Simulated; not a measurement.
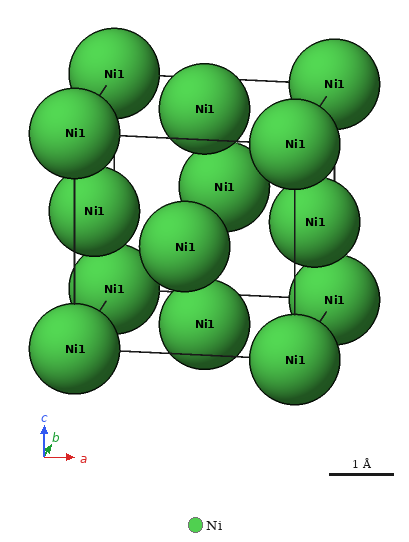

The structure as given in the input (spheres-only view of the cell 4 times as large as that of the calculation, set on its symmetry axes, seen slightly off an axis; atoms are numbered from 1 in the order of the input).

# Ni: band-structure calculation

System: Ni (Fm-3m, 1 atom in the cell).
Method: DFT PBE, scalar-relativistic, plane waves, PAW, spin-polarised.

The structure derives from an entry of the Crystallography Open Database. Figures and captions count atoms from 1; the log counts them from 0 in places.

### The program's output
```
Warning: checkpoint.read: spin seed differs: saved 6d1d375a6180…, current 077a6aca1427…; the loaded state replaces the seed-built initial guess (but the starting_ns of a DFT+U solve that opens without the state's occupation matrices), so the run may converge into the producing seed's basin, or, where the symmetry group that follows from this deck's starting moments and starting_ns does not hold the saved magnetisation, lose that magnetisation at its first build. Where atoms have moved since the state was saved, this difference can also decide whether moments are moved with them. A self-consistent run of this deck without the state starts from its starting moments and, under a DFT+U term, its starting_ns
scf.n_extra_bands = 6 over 9 filled bands (N_el = 18.0): the run solves 15 bands
Engine: dft, x86_64-unknown-linux-gnu
Pseudopotentials: kind: paw
Pseudopotential: Ni, paw, valence charge 18, recommended cutoff 420 eV (normal), Ni.paw
Functional definition: PBE
  parameter kappa = 0.804
  parameter beta = 0.06672455060314922
  exchange = pbe_x(kappa = kappa, mu = beta*pi^2/3)
  correlation = pbe_c(beta = beta)
Crystal: 1 atoms, lattice volume = 10.889 Å³
Basis set: ecut = 420 eV, 181 PW (Γ), exchange–correlation on 36×36×36 points (8 copies of the dense FFT grid, shifted against one another)
Bands: 15, of which v1, the nominal top of the filled ones, is band 9 counted from 1 (8 counted from 0)
Symmetry: 48 space group operations
Space group: Fm-3m (ITA 225), of the structure as read, at distance tolerance 2.2e-5 Å
Magnetic group: BNS 225.116 (UNI 1618), of the structure as read, at distance tolerance 2.2e-5 Å
k-points: 256 of 8000
Non-local potential: Ni, projectors of the file, l = 0: 3, l = 1: 2, l = 2: 3, l = 3: 1
PAW form: soft (Blöchl's): semilocal exchange-correlation on the pseudo side does not see the compensation charge
PAW one-centre angular grid: Ni, 590 points (default); XC on 64 Gauss nodes
Initial density: read from a saved state, or passed on in memory by an earlier SCF of this step, an earlier step, the calling program or the single point that the run made first
Stability of the state it starts from, as read at its close in the collinear treatment: not read negative (Ritz values of 1 − χ₀K, real part plus size of imaginary part, from 0.36 to 0.54, by its mixing steps under the symmetry group of the SCF that read it); its run was given moments
Starting moments: Σ|m| = 0.75 μB on 1 of 1 site; this step starts from the density that it was given
Initial wavefunctions: pseudopotential atomic-orbital guess
Functional: x = pbe(κ = 0.804, μ = 0.2195149727645171), c = pbe(β = 0.06672455060314922)
iter 1 solved again at ethr=3.23e-7 eV; its pass at ethr=3.10e-3 eV (dr2=5.81e-5 eV) is discarded
SCF iter   1: F=—  HF=-5839.725617 eV  |F-HF|=—  |Δ(HF+E_count)|=         —  Δρ=3.64e-7 (↑3.64e-7 ↓2.70e-7)  dr2=1.32e-11  dr2_m=3.82e-13  M=0.638 μB ∫|m|=0.730 μB  β_m=0.30  ethr=3.23e-7  ⟨swp⟩=2.1  Hψ=54665  notcnv=0
eigensolver tolerance schedule: the retry pair's looser diagonalisation over-reported the residual by 4395860.42 of it (diagonalisation noise at an unbounded share of the residual, at the tolerance the schedule requests for it); recorded, not acted on — ethr = c·dr2/N_el stays at c = 1.0e-1
preconditioner: auto → none  [metal: Δε(μ)=0.003 eV  Ē_g=19.257 eV  σ=0.100 eV  W_gap=0.02  n_scr=0 (ndim 8)  ℏωp=35.6 eV  f_vac=0.000  D(μ)=1.71/eV (n_scr^D=26)]
SCF iter   2: F=-5839.725617 eV  HF=-5839.725617 eV  |F-HF|=5.46e-11  |Δ(HF+E_count)|=   7.32e-9  Δρ=4.71e-7 (↑4.23e-7 ↓4.71e-7)  dr2=4.13e-11  dr2_m=1.19e-13  M=0.638 μB ∫|m|=0.730 μB  ethr=1.00e-12  ⟨swp⟩=8.5  Hψ=45036  notcnv=0
SCF 1 converged in 2 iterations: F = -5839.725617 eV  dr2 = 4.13e-11
  greatest PAW one-centre occupation: 1.001 electrons in one spin orbital (limit 2), on the Ni atom at site 0 (counted from 0), in its partial waves of l = 1
NSCF: frozen V_eff on 86 k-points
NSCF: frozen V_eff on 752 k-points
SCF converged after 2 iterations
Magnetization: 0.6382 μB (9.3191 up, 8.6809 down)
Absolute magnetization: 0.7311 μB (∫|ρ↑−ρ↓|, with the PAW one-centre terms)
Spin contamination: 0.0072 ħ² per cell (⟨S²⟩ above its minimum at these occupations)
Per-site moments (μB) at R_I (Å): [(0.6774864738928077, 1.0262743921148327)]
Free energy (F): -5839.725617 eV
Harris-Foulkes:  -5839.725617 eV  (|F-HF|=5.46e-11)
Internal energy: -5839.717091 eV  (E = F + TS)
E sigma→0 (E₀):  -5839.721354 eV
Entropy (-TS):   -0.008526 eV (-8.526 meV/atom)
Fermi energy:    18.170271 eV
--- Per-component energies (eV) ---
  E_band       = -284.668140
  E_kinetic    = 282.074056
  E_local      = -3438.355142  (includes V_loc(G=0)·N_el)
  E_nonlocal   = 635.505299
  E_hartree    = 1435.210337
  E_xc         = -84.796578
  E_vxc        = -109.344819  (∫ρ·V_xc dr)
  E_paw        = -1629.600852  (= ΣΔE_a)
  E_vpaw       = -524.968301  (= ΣTr[D̂ρ^β])
  E_aug_tail   = 0.000586  (compensation charges beyond the density's cutoff)
  E_ewald      = -3039.754796
  E_smearing   = -0.008526  (= −TS)
  E_closure    = 0.000000  (closes the sum)
  Σ components = -5839.725617   (vs F -5839.725617, Δ=0.00e0)
--- Forces (eV/Å), atoms counted from 1 ---
  atom   1  Ni     0.00000000    -0.00000000     0.00000000
  max |Σ_I F_I| component: 1.05e-29 eV/Å
--- Stress (GPa, compression-positive) ---
        0.006843      -0.000000       0.000000
        0.000000       0.006843       0.000000
       -0.000000      -0.000000       0.006843
  P = ⅓ Tr σ = 0.0068 GPa (0.068 kbar)
--- Band table (eV; the first three rows and the last of 512) ---
  k-point 0 ↑: bands = ["-85.5166", "-45.7739", "-45.7739", "-45.7739", "9.0445", "15.6969", "15.6969", "15.6969", "16.8890", "16.8890", "41.6470", "45.6106", "45.6106", "45.6106", "48.1039"]
  k-point 1 ↑: bands = ["-85.5157", "-45.7793", "-45.7747", "-45.7747", "9.1425", "15.6712", "15.7191", "15.7191", "16.8793", "16.8793", "41.3505", "44.2035", "45.3296", "45.3296", "48.4930"]
  k-point 2 ↑: bands = ["-85.5134", "-45.7949", "-45.7769", "-45.7769", "9.4331", "15.6001", "15.7795", "15.7795", "16.8568", "16.8568", "39.9186", "42.9623", "44.7798", "44.7798", "49.3192"]
  k-point 255 ↓: bands = ["-84.6184", "-45.0890", "-45.0890", "-45.0260", "14.7433", "15.6695", "15.6695", "17.3954", "18.5691", "26.0027", "26.0027", "28.2275", "29.2800", "48.2672", "48.2672"]
--- Löwdin populations: 1 site ---
  site symbol       q [e]    m [muB]
     0     Ni     17.7788     0.6689
  spilling = 0.012287 (of n_electrons = 18.000000)
--- Bader charges: 1 site ---
  site symbol  charge [e]  shift [e]    m [muB]
     0     Ni      0.0000     0.0000     0.6382
  estimated error of the sums over rays = 1.6e-7 e
```

### File populations.tsv
```
# site	symbol	l	j	q_up	q_dn
# orbitals = lowdin
# n_electrons = 18.000000
# spilling = 0.012287
0	Ni	0_3S	-	0.998001	0.998073
0	Ni	0_4S	-	0.471774	0.484711
0	Ni	1_3P	-	2.999088	2.999061
0	Ni	2_3D	-	4.755003	4.073117
```

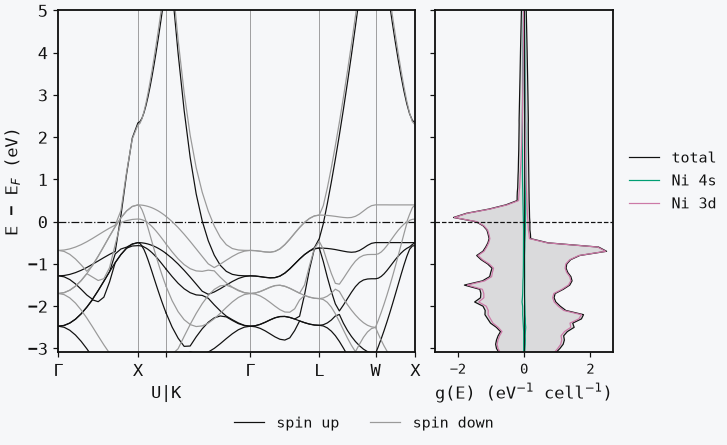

Band structure along Γ–X–U|K–Γ–L–W–X and density of states (projected on Löwdin-orthogonalised atomic shells), with energies from the Fermi level. Bands cross the Fermi level: a metal at this level of theory.

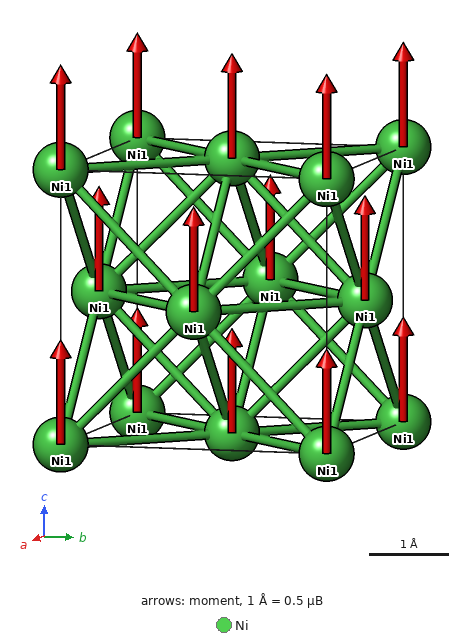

Magnetic moments of the sites as red arrows (ball-and-stick view of the cell 4 times as large as that of the calculation, set on its symmetry axes, seen slightly off an axis; atoms are numbered from 1 in the order of the input); small moments hardly show. The run is collinear, so the axis drawn is arbitrary. Site moments: Ni1 (0.68 μB). They are counted near the atoms and needn't add up to the moment of the cell.

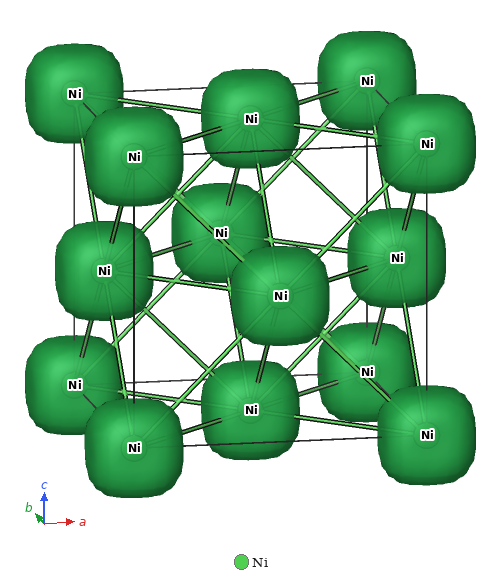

Isosurfaces of the spin density (up minus down) at +0.15 (green) and −0.15 e/Å³ (red), seen slightly off an axis. Sticks mark near contacts. The outline is the cell set on symmetry axes. The cell of the calculation (1 atoms) carries 0.6 μB net. Only one sign reaches the isovalue. In a PAW calculation such maps are meaningful between the atoms, not at the nuclei.

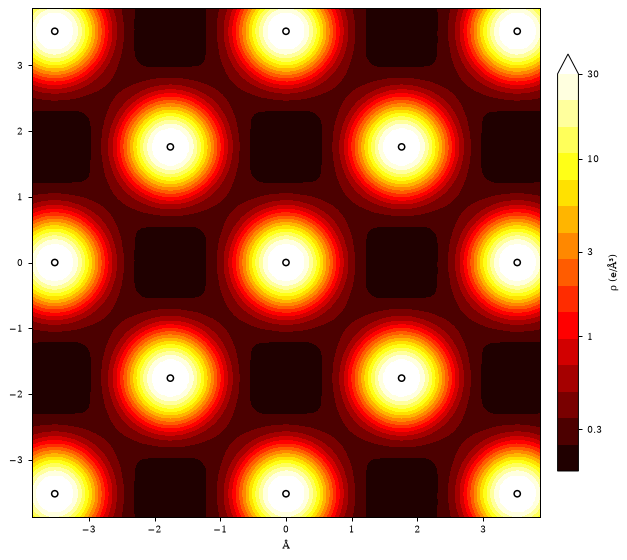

Valence pseudo-density on the (001) plane of the conventional cell. Circles mark the nuclei in the plane (Ni). Ni–Ni (2.49 Å): ρ is about 0.32 e/Å³ halfway. Away from the nuclei the density in this plane falls to 0.17 e/Å³ at its lowest.

This output came from the following input.

### Input file
```yaml
crystal:
  lattice:
    - [0.0, 1.7592377746, 1.7592377746]
    - [1.7592377746, 0.0, 1.7592377746]
    - [1.7592377746, 1.7592377746, 0.0]
  atoms:
    - { symbol: Ni, position: [0.0, 0.0, 0.0], spin: 0.75 }
basis:
  ecutwfc: 420
kpoints:
  mp_grid: { grid: [20, 20, 20] }
  band_path:
    path:
      - [[0.0, 0.0, 0.0], [0.5, 0.0, 0.5], [0.625, 0.25, 0.625]]
      - [[0.375, 0.375, 0.75], [0.0, 0.0, 0.0], [0.5, 0.5, 0.5], [0.5, 0.25, 0.75], [0.5, 0.0, 0.5]]
    npoints: 14
hamiltonian:
  xc: pbe
scf:
  occupations: { method: gaussian, width: 0.1 }
  n_extra_bands: 6
output:
  forces: true
  stress: true
  eigenvalues: true
  populations: true
  dos: { projected: true, de: 0.02, nscf_kmesh: { grid: [30, 30, 30] } }
  bader: true
  write_density: true
  write_potential: true
  elf: true
  volumetric_format: npy
magnetization:
  spin_polarized: true
checkpoint:
  read: start.run
  write: ck
  compress: false
  write_wavefunctions: false
  write_every: 100000
```

Launch command:
```bash
dft run input.yaml --threads 1 --pin off --max-ram 2560MiB --backend cpu --events-out ev --progress --plain --runs-dir out
```

### Key numbers

- outcome: converged
- space group (tolerance 0.01 Å): Fm-3m (225)
- electrons treated: 18
- free energy: −5839.7256 eV
- Fermi energy: 18.170 eV
- gap on the k-point mesh: none (metallic)
- net moment of the cell: 0.64 μB
- integrated absolute moment: 0.73 μB
- pressure: 0.01 GPa
- largest force (length of the vector): under 0.001 eV/Å
- hardware: 1 thread of Intel Xeon @ 2.50GHz (Skylake/Cascade Lake), 189 GiB of memory available, shared host
- wall time: 46 s
- peak memory: 0.39 GiB

### Notes

Warnings of the run: no lower state was ruled out.
